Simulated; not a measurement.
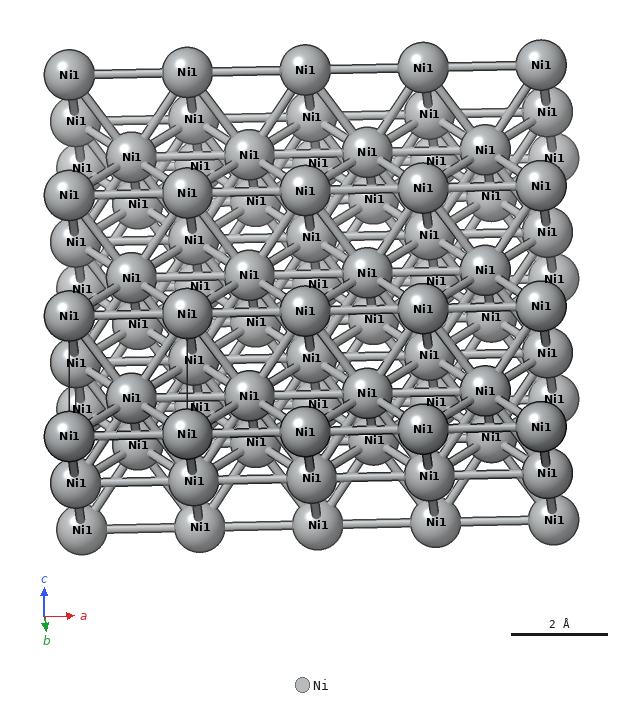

**Figure 1.** The structure (ball-and-stick view of the cell 2 times as large as that of the calculation, set on its symmetry axes, repeated 4 × 2 × 3, seen at an oblique angle; atoms are numbered from 1 in the order of the input). Near neighbours in the crystal (not all of them lie inside the picture): Ni has 12 Ni at 2.23 to 2.48 Å.

# What a change does: single-point calculation on Ni

System: Ni (1 atom in the cell).
Method of the first run: DFT PBEsol, scalar-relativistic, plane waves, PAW, spin-polarised.

The structure derives from a Materials Project entry. Text and figures count atoms from 1; the logs count them from 0 in places.

The input, the first run:
```yaml
crystal:
  lattice:
    - [-1.2397840028, 1.2397840028, 1.3775377809]
    - [1.2397840028, -1.2397840028, 1.3775377809]
    - [1.2397840028, 1.2397840028, -1.3775377809]
  atoms:
    - { symbol: Ni, position: [0.0, 0.0, 0.0], spin: 0.6 }
basis:
  ecutwfc: 420
kpoints:
  mp_grid: { grid: [30, 30, 30] }
hamiltonian:
  xc: pbesol
scf:
  occupations: { method: gaussian, width: 0.15 }
output:
  forces: true
  stress: true
  eigenvalues: true
  populations: true
magnetization:
  spin_polarized: true
```

Launched with:
```bash
dft run input.yaml --threads 1 --pin off --max-ram 2560MiB --backend cpu --events-out ev --progress --plain --runs-dir out
```

Hardware: 1 thread of Oxide Virtual Turin-like (Zen 5), 32 GiB of memory available, shared host.

Output, shortened to warnings, some set-up lines, iterations and results (the first run):
```
WARN: the run takes no state from an SCF along what the orbitals of the run's state read of its open shells (or to have them read: on a GPU, or by another smearing), with the run's symmetry operations kept: the memory left no room for the minimisation of its SCF, so that no field was tried
WARN: the starting moments were not kept: the SCF closed with an absolute magnetisation of 4.3e-6 μB, where they sum to 0.6 μB in size (1 site). That is at most 0.1 of that sum. Measured as dr2_m measures the in/out step, that magnetisation stands 5.3e-11 eV from none, at or under the dr2_threshold of 1.0e-7 eV: it is no larger than a step whose dr2_m would equal this threshold. The system may …
Basis set: ecut = 420 eV, 165 PW (Γ), exchange–correlation on 30×30×30 points (8 copies of the dense FFT grid, shifted against one another)
Symmetry: 16 space group operations
k-points: 1992 of 27000
Initial density: superposition of atomic densities (chi_scale 0.1, normalization cell)
[...]
SCF iter   1: F=—  HF=-5803.164985 eV  |F-HF|=—  |Δ(HF+E_count)|=         —  Δρ=1.17e-1 (↑1.17e-1 ↓7.85e-2)  dr2=1.75e0  dr2_m=4.56e-2  M=0.389 μB ∫|m|=0.402 μB  β_m=0.30  …
SCF iter   2: F=—  HF=-5802.972780 eV  |F-HF|=—  |Δ(HF+E_count)|=   1.92e-1  Δρ=5.79e-2 (↑4.73e-2 ↓5.79e-2)  dr2=3.98e-1  dr2_m=6.12e-3  M=0.429 μB ∫|m|=0.447 μB  β_m=0.25  …
SCF iter   3: F=—  HF=-5803.283308 eV  |F-HF|=—  |Δ(HF+E_count)|=   3.11e-1  Δρ=2.85e-2 (↑1.06e-2 ↓2.85e-2)  dr2=2.56e-2  dr2_m=1.56e-2  M=0.391 μB ∫|m|=0.408 μB  β_m=0.63  …
SCF iter   4: F=—  HF=-5804.392179 eV  |F-HF|=—  |Δ(HF+E_count)|=    1.11e0  Δρ=3.04e-2 (↑6.62e-3 ↓3.04e-2)  dr2=5.44e-2  dr2_m=1.50e-2  M=0.294 μB ∫|m|=0.315 μB  β_m=0.20  …
SCF iter   5: F=—  HF=-5804.414433 eV  |F-HF|=—  |Δ(HF+E_count)|=   2.23e-2  Δρ=1.32e-2 (↑1.31e-2 ↓1.32e-2)  dr2=4.55e-4  dr2_m=1.29e-2  M=0.251 μB ∫|m|=0.268 μB  β_m=0.68  …
[... 34 lines ...]
SCF iter  19: F=-5804.504900 eV  HF=-5804.504900 eV  |F-HF|=8.97e-9  |Δ(HF+E_count)|=   1.04e-6  Δρ=2.15e-5 (↑1.63e-5 ↓2.15e-5)  dr2=1.18e-8  dr2_m=8.58e-9  M=-0.002 μB …
SCF iter  20: F=-5804.504900 eV  HF=-5804.504900 eV  |F-HF|=1.39e-9  |Δ(HF+E_count)|=   2.98e-8  Δρ=5.16e-6 (↑3.31e-6 ↓5.16e-6)  dr2=1.41e-9  dr2_m=1.80e-10  M=-0.000 μB …
SCF iter  21: F=-5804.504900 eV  HF=-5804.504900 eV  |F-HF|=7.90e-10  |Δ(HF+E_count)|=  3.30e-10  Δρ=2.54e-6 (↑2.54e-6 ↓2.31e-6)  dr2=7.93e-10  dr2_m=1.88e-11  M=-0.000 μB …
SCF iter  22: F=-5804.504900 eV  HF=-5804.504900 eV  |F-HF|=1.46e-11  |Δ(HF+E_count)|=  1.64e-10  Δρ=4.60e-7 (↑3.57e-7 ↓4.60e-7)  dr2=1.45e-11  dr2_m=9.71e-13  M=0.000 μB …
SCF 3 converged in 22 iterations: F = -5804.504900 eV  dr2 = 1.45e-11
WARN: the starting moments were not kept: the SCF closed with an absolute magnetisation of 4.3e-6 μB, where they sum to 0.6 μB in size (1 site). That is at most 0.1 of that sum. Measured as dr2_m measures the in/out step, that magnetisation stands 5.3e-11 eV from none, at or under the dr2_threshold …
SCF converged after 17 iterations
Magnetization: -0.0000 μB (9.0000 up, 9.0000 down)
Absolute magnetization: 0.0000 μB (∫|ρ↑−ρ↓|, with the PAW one-centre terms)
Spin contamination: 0.0000 ħ² per cell (⟨S²⟩ above its minimum at these occupations)
Per-site moments (μB) at R_I (Å): [(-4.193075460746909e-6, 0.9197676221104945)]
Free energy (F): -5804.504900 eV
Harris-Foulkes:  -5804.504900 eV  (|F-HF|=4.55e-12)
Internal energy: -5804.487017 eV  (E = F + TS)
E sigma→0 (E₀):  -5804.495959 eV
Entropy (-TS):   -0.017883 eV (-17.883 meV/atom)
Fermi energy:    24.312981 eV
--- Per-component energies (eV) ---
  E_band       = -179.982246
  E_kinetic    = 288.970782
  E_local      = -3016.044846  (includes V_loc(G=0)·N_el)
  E_nonlocal   = 636.168434
  E_hartree    = 1272.420965
  E_xc         = -87.254444
  E_vxc        = -113.019133  (∫ρ·V_xc dr)
  E_paw        = -1593.707610  (= ΣΔE_a)
  E_vpaw       = -520.899745  (= ΣTr[D̂ρ^β])
[...]
```

For the second run the input was changed thus:
```diff
-    - [-1.2397840028, 1.2397840028, 1.3775377809]
-    - [1.2397840028, -1.2397840028, 1.3775377809]
-    - [1.2397840028, 1.2397840028, -1.3775377809]
+    - [-1.3086608919, 1.3086608919, 1.3775377809]
+    - [1.3086608919, -1.3086608919, 1.3775377809]
+    - [1.3086608919, 1.3086608919, -1.3775377809]
+  write_density: true
+  write_potential: true
+  elf: true
+  volumetric_format: npy
```

How does the second run compare with the first run?

With the same functional and potentials, the second run lies 291.8 meV per atom lower. The net moment of the cell goes from 0.00 to 0.34 μB. The pressure goes from 76.59 to 28.71 GPa. The volume per atom goes from 8.47 to 9.44 Å³. The plane waves at Γ go from 165 to 185. On the same kind of shared host the second run took about 0.33 times as long.

Output, shortened to warnings, some set-up lines, iterations and results (the second run):
```
Basis set: ecut = 420 eV, 185 PW (Γ), exchange–correlation on 32×32×32 points (8 copies of the dense FFT grid, shifted against one another)
Symmetry: 16 space group operations
k-points: 1992 of 27000
Initial density: superposition of atomic densities (chi_scale 0.1, normalization cell)
[...]
SCF iter   1: F=—  HF=-5803.866782 eV  |F-HF|=—  |Δ(HF+E_count)|=         —  Δρ=8.26e-2 (↑8.26e-2 ↓7.76e-2)  dr2=1.38e0  dr2_m=5.13e-3  M=0.488 μB ∫|m|=0.505 μB  β_m=0.30  …
SCF iter   2: F=—  HF=-5803.605473 eV  |F-HF|=—  |Δ(HF+E_count)|=   2.61e-1  Δρ=5.79e-2 (↑5.79e-2 ↓3.78e-2)  dr2=3.87e-1  dr2_m=1.14e-2  M=0.547 μB ∫|m|=0.573 μB  β_m=0.25  …
SCF iter   3: F=—  HF=-5803.835539 eV  |F-HF|=—  |Δ(HF+E_count)|=   2.30e-1  Δρ=1.93e-2 (↑1.93e-2 ↓1.26e-2)  dr2=2.68e-2  dr2_m=3.85e-3  M=0.528 μB ∫|m|=0.555 μB  β_m=0.58  …
SCF iter   4: F=—  HF=-5804.638762 eV  |F-HF|=—  |Δ(HF+E_count)|=   8.03e-1  Δρ=2.72e-2 (↑1.26e-2 ↓2.72e-2)  dr2=7.94e-2  dr2_m=6.23e-3  M=0.464 μB ∫|m|=0.499 μB  β_m=0.58  …
SCF iter   5: F=—  HF=-5804.699773 eV  |F-HF|=—  |Δ(HF+E_count)|=   6.10e-2  Δρ=2.15e-2 (↑9.28e-3 ↓2.15e-2)  dr2=4.69e-2  dr2_m=4.21e-3  M=0.439 μB ∫|m|=0.473 μB  β_m=0.34  …
[... 6 lines ...]
SCF iter  12: F=-5804.796703 eV  HF=-5804.796703 eV  |F-HF|=1.26e-7  |Δ(HF+E_count)|=   1.55e-6  Δρ=9.28e-5 (↑9.28e-5 ↓3.31e-5)  dr2=2.09e-7  dr2_m=3.32e-7  M=0.337 μB …
SCF iter  13: F=-5804.796703 eV  HF=-5804.796703 eV  |F-HF|=2.16e-7  |Δ(HF+E_count)|=   4.12e-8  Δρ=9.37e-5 (↑1.42e-5 ↓9.37e-5)  dr2=4.50e-7  dr2_m=2.08e-7  M=0.336 μB …
SCF iter  14: F=-5804.796703 eV  HF=-5804.796703 eV  |F-HF|=6.88e-9  |Δ(HF+E_count)|=   4.76e-8  Δρ=1.64e-5 (↑3.99e-6 ↓1.64e-5)  dr2=2.05e-8  dr2_m=3.97e-9  M=0.337 μB …
SCF iter  15: F=-5804.796703 eV  HF=-5804.796703 eV  |F-HF|=2.41e-9  |Δ(HF+E_count)|=   4.12e-9  Δρ=5.03e-6 (↑5.03e-6 ↓2.51e-6)  dr2=3.02e-9  dr2_m=1.68e-10  M=0.337 μB …
SCF 1 converged in 15 iterations: F = -5804.796703 eV  dr2 = 3.02e-9
at 3 of the mixer's solves, the last at iteration 8, it left a direction of its history that read negative out of its fit and stepped the other way along it
the search or the solves at the SCF's close seem to have found levels that the self-consistency loop had missed (the run counts 1). By its estimate they hold under 1e-12 electrons; where the run keeps them, the occupations were computed again with them
SCF converged after 15 iterations
Magnetization: 0.3370 μB (9.1685 up, 8.8315 down)
Absolute magnetization: 0.3673 μB (∫|ρ↑−ρ↓|, with the PAW one-centre terms)
Spin contamination: 0.0018 ħ² per cell (⟨S²⟩ above its minimum at these occupations)
Per-site moments (μB) at R_I (Å): [(0.3510299415131423, 0.9516864907385035)]
Free energy (F): -5804.796703 eV
Harris-Foulkes:  -5804.796703 eV  (|F-HF|=2.41e-9)
Internal energy: -5804.778425 eV  (E = F + TS)
E sigma→0 (E₀):  -5804.787564 eV
Entropy (-TS):   -0.018278 eV (-18.278 meV/atom)
Fermi energy:    21.303709 eV
--- Per-component energies (eV) ---
  E_band       = -228.313287
  E_kinetic    = 285.856973
  E_local      = -3199.786344  (includes V_loc(G=0)·N_el)
  E_nonlocal   = 636.221407
  E_hartree    = 1341.288543
  E_xc         = -85.925676
  E_vxc        = -111.254363  (∫ρ·V_xc dr)
  E_paw        = -1594.188383  (= ΣΔE_a)
  E_vpaw       = -521.932500  (= ΣTr[D̂ρ^β])
  E_aug_tail   = 0.000407  (compensation charges beyond the density's cutoff)
  E_ewald      = -3188.442642
  E_core_change = 0.197289  (= ΣΔE_core)
  E_smearing   = -0.018278  (= −TS)
  E_closure    = 0.000000  (closes the sum)
  Σ components = -5804.796703   (vs F -5804.796703, Δ=0.00e0)
--- Forces (eV/Å), atoms counted from 1 ---
  atom   1  Ni     0.00000000     0.00000000    -0.00000000
  max |Σ_I F_I| component: 4.62e-32 eV/Å
--- Stress (GPa, compression-positive) ---
       27.357692       0.000000       0.000000
        0.000000      27.357692      -0.000000
        0.000000      -0.000000      31.417508
  P = ⅓ Tr σ = 28.7110 GPa (287.110 kbar)
--- Löwdin populations: 1 site ---
  site symbol       q [e]    m [muB]
     0     Ni     17.7774     0.3485
  spilling = 0.012369 (of n_electrons = 18.000000)
```

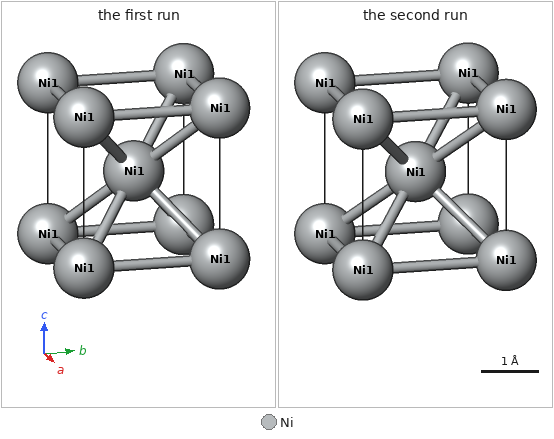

**Figure 2.** The two input geometries at one scale (ball-and-stick view of the cell 2 times as large as that of the calculation, set on its symmetry axes, seen slightly off an axis). The atoms keep their places relative to the cell (all moves are under 0.005 Å). Cell: a = b 2.480 → 2.617 Å (+5.6 %), c stays at 2.755 Å. Volume +11.4 %. Among the contacts that change: Ni1–Ni1 2.480 → 2.617 Å.

The two runs side by side:

| quantity | the first run | the second run |
| --- | --- | --- |
| outcome | converged | converged |
| free energy per atom (eV) | −5804.5049 | −5804.7967 |
| energy per atom, smearing taken to zero (eV) | −5804.4960 | −5804.7876 |
| gap on the mesh (eV) | 0.00 | 0.00 |
| net moment of the cell (μB) | 0.00 | 0.34 |
| absolute moment of the cell (μB) | 0.00 | 0.37 |
| pressure (GPa) | 76.59 | 28.71 |
| volume per atom (Å³) | 8.47 | 9.44 |
| largest force (eV/Å) | 0.000 | 0.000 |
| irreducible k-points | 1992 | 1992 |
| plane waves at Γ | 165 | 185 |
| SCF iterations | – | 15 |
| wall time (shared host) | 2.9 min | 58 s |

For the first run: Warnings: the search outside the symmetry group is no proof of a minimum; starting moments were lost or changed. The cell is under a pressure of 77 GPa at this level, so it is not at its volume of zero pressure. For the second run: The cell is under a pressure of 29 GPa at this level, so it is not at its volume of zero pressure.
